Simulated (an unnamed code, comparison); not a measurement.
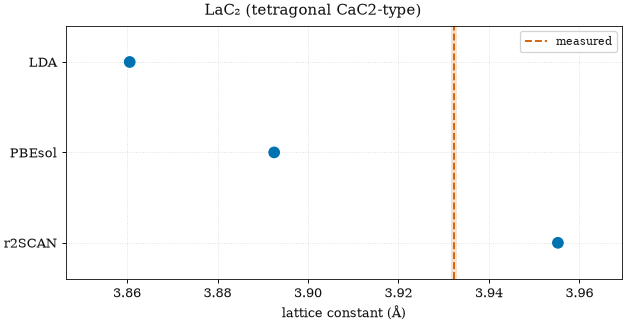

Figure. Lattice constant a (I4/mmm, standard setting) by several levels of theory beside the measured value for LaC₂ (tetragonal CaC2-type), space group I4/mmm (No. 139).

The measurement: powder XRD, Cu K alpha1; impurity phase in La2C3 sample.

Settings: LDA: 420 eV, k mesh 16×16×16, own relaxed cell; PBEsol: 420 eV, k mesh 16×16×16, own relaxed cell; r2SCAN: 500 eV, k mesh 16×16×16, own relaxed cell.

The measured value is 3.9323 ± 0.0006 Å. Nearest: r2SCAN. From nearest to farthest: r2SCAN 3.955 (+0.6 %); PBEsol 3.893 (−1.0 %); LDA 3.861 (−1.8 %) (values in Å). The measurement lies within the span of the levels.

Method: density functional and related methods for the ideal system with static nuclei, beside a published experiment (unnamed code).

Keep in mind: about the measurement: minority impurity phase (under 15%) in La2C3 sample, from weak reflections; about the measurement and the calculation: same cell edge of the same tetragonal phase; measured on a minority phase, static in the computation.

Notes kept with the whole set of runs made for this paper; some concern runs or levels that aren't shown here:
- Cells, moduli and phonons were computed without spin-orbit coupling.
- The crystal is metallic or has a gap under 0.25 eV in these runs, so it is treated with smearing and without the long-range dipole term; phonons and elastic constants depend on mesh and smearing, which were not converged separately.
- The runs used are flagged as follows: more bands were taken in during the run (LDA elastic on 16×16×16, r2SCAN elastic on 16×16×16).
- The levels differ in their occupations: smearing of 0.15 eV for LDA, PBEsol, r2SCAN; smearing of 0.1 eV for PBEsol, r2SCAN.
- Plain PBE (with or without D3, U or spin-orbit coupling) is not among the levels shown.

Wall times with 3 atoms in the input, where recorded: PBEsol cell relaxation, 54 s on one thread; LDA cell relaxation, 76 s on one thread; r2SCAN cell relaxation, 98 s on 2 threads; LDA elastic-constant run, 10 min on one thread; PBEsol elastic-constant run, 11 min on one thread; r2SCAN elastic-constant run, 19 min on 2 threads. They ran on AMD EPYC 7R43 (Zen 3) or Arm Neoverse V1 (where recorded). The times give a sense of scale, and aren't a controlled comparison. Some hosts were shared, and the unnamed code was a development build.
